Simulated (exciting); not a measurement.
# A series of single points on Hf

System: Hf (Im-3m, 1 atom in the cell).
Method: Kohn-Sham DFT of a periodic cell, PBEsol, all-electron LAPW+lo, shipped species files, no spin polarisation (exciting sodium).

The 7 runs differ only in the geometry, by an even scaling of the cell at fixed fractional positions. The structure derives from an entry of the Crystallography Open Database.

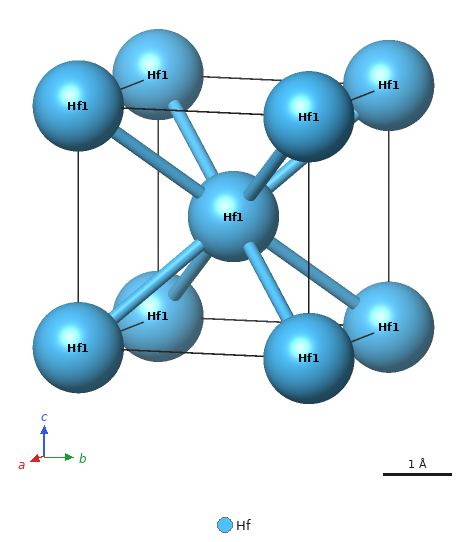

Figure 1. The structure of run 4 (ball-and-stick view of the cell 2 times as large as that of the calculation, set on its symmetry axes, seen slightly off an axis; atoms are numbered from 1 in the order of the input). An atom can appear more than once, as a periodic image.

## Input of run 4
```
<input>
  <title>Hf</title>
  <structure speciespath="./" tshift="false">
    <crystal scale="1">
      <basevect>-3.410955654950 3.410955654950 3.410955654950</basevect>
      <basevect>3.410955654950 -3.410955654950 3.410955654950</basevect>
      <basevect>3.410955654950 3.410955654950 -3.410955654950</basevect>
    </crystal>
    <species speciesfile="Hf.xml" rmt="2.3">
      <atom coord="0.000000000000 0.000000000000 0.000000000000"/>
    </species>
  </structure>
  <groundstate do="fromscratch" ngridk="10 10 10" rgkmax="9" gmaxvr="14" lmaxapw="10" lmaxmat="10" lmaxvr="8" xctype="GGA_PBE_SOL" stype="Fermi Dirac" swidth="0.00183747" nempty="12" ValenceRelativity="iora*" epsengy="1e-05" epspot="1e-05" maxscl="60" tforce="true" outputlevel="normal"/>
  <properties>
    <chargedensityplot>
      <plot3d>
        <box grid="16 16 16">
          <origin coord="0 0 0"/>
          <point coord="1 0 0"/>
          <point coord="0 1 0"/>
          <point coord="0 0 1"/>
        </box>
      </plot3d>
    </chargedensityplot>
    <elfplot>
      <plot3d>
        <box grid="16 16 16">
          <origin coord="0 0 0"/>
          <point coord="1 0 0"/>
          <point coord="0 1 0"/>
          <point coord="0 0 1"/>
        </box>
      </plot3d>
    </elfplot>
    <exccplot>
      <plot3d>
        <box grid="16 16 16">
          <origin coord="0 0 0"/>
          <point coord="1 0 0"/>
          <point coord="0 1 0"/>
          <point coord="0 0 1"/>
        </box>
      </plot3d>
    </exccplot>
  </properties>
</input>
```

Command:
```bash
OMP_NUM_THREADS=1 exciting_smp
```

Lattice vectors (Å) and fractional positions of run 4:
```
  -1.805000    1.805000    1.805000
   1.805000   -1.805000    1.805000
   1.805000    1.805000   -1.805000
Hf  0.000000  0.000000  0.000000
```

Run 6 has the same physical settings and fractional positions; its lattice vectors (Å) are:
```
  -1.828753    1.828753    1.828753
   1.828753   -1.828753    1.828753
   1.828753    1.828753   -1.828753
```

## Results, with one run withheld

| run | volume per atom (Å³) | free energy per atom, from the lowest run given (meV) |
| --- | --- | --- |
| 1 | 22.112 | 0.00 |
| 2 | 22.582 | 13.81 |
| 3 | 23.052 | 33.46 |
| 4 | 23.523 | 57.72 |
| 5 | 23.993 | 86.74 |
| 6 | 24.464 | ? |
| 7 | 24.934 | 155.98 |

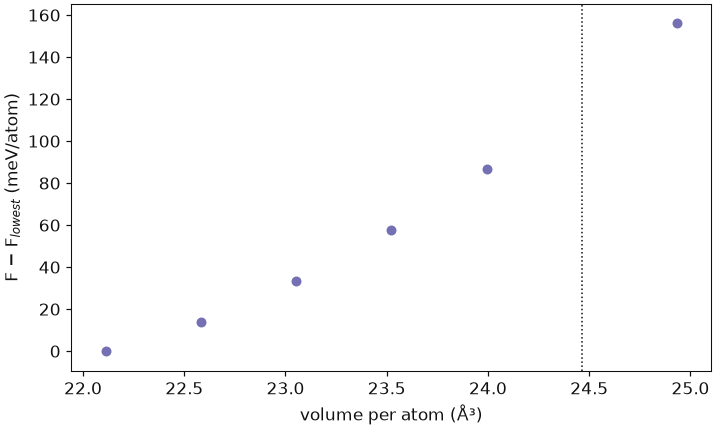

Figure 2. Free energy per atom of the runs given; the dotted line marks run 6.

Fit the runs given and predict run 6.

A cubic polynomial in V^(−2/3) (the Birch–Murnaghan form), fitted to the 6 runs given, misses them by at most 0.12 meV per atom. With x = V^(−2/3) − 0.12246 Å⁻², it reads F = 47.49 − 15161 x + 1.0123e+06 x² + 7.7733e+05 x³ (meV per atom). At run 6 it gives 119.61 meV per atom, and the run itself gives 119.77. The fit has no minimum inside this range.

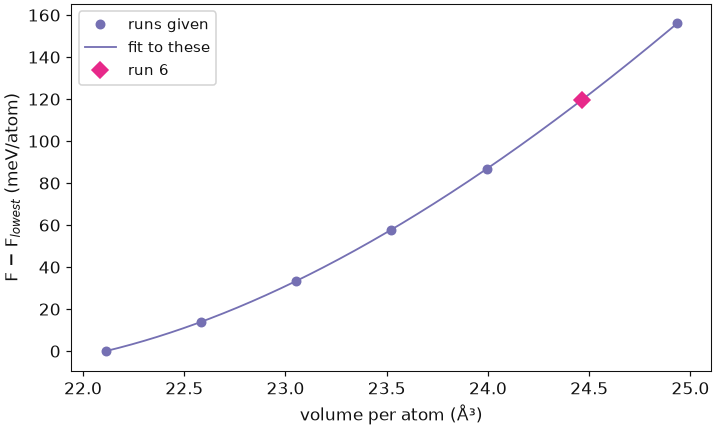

Figure 3. The fit and the withheld run.

## Some lines of the output (run 6)
```
[...]
 DOS at Fermi energy (states/Ha/cell)       :        54.80084446
 Absolute change in total energy   (target) :  0.472384E-04  ( 0.100000E-04)
 Total energy                               :    -15093.27342469
 Fermi energy                               :         0.33840969
 DOS at Fermi energy (states/Ha/cell)       :        54.80083324
 Absolute change in total energy   (target) :  0.299674E-04  ( 0.100000E-04)
 Total energy                               :    -15093.27341893
 DOS at Fermi energy (states/Ha/cell)       :        54.80083556
 Absolute change in total energy   (target) :  0.576281E-05  ( 0.100000E-04)
 Total energy                               :    -15093.27342226
 DOS at Fermi energy (states/Ha/cell)       :        54.80083200
 Absolute change in total energy   (target) :  0.333166E-05  ( 0.100000E-04)
 Total energy                               :    -15093.27342252
 DOS at Fermi energy (states/Ha/cell)       :        54.80083262
```

Notes: Spin–orbit coupling is left out, which matters for Hf.

Wall times: PBEsol equation of state (6 runs), 25 to 30 s each; PBEsol single point, 43 s. They ran on one thread of Arm Neoverse V2. Each time covers all that its run computed. The hosts were shared with other jobs.
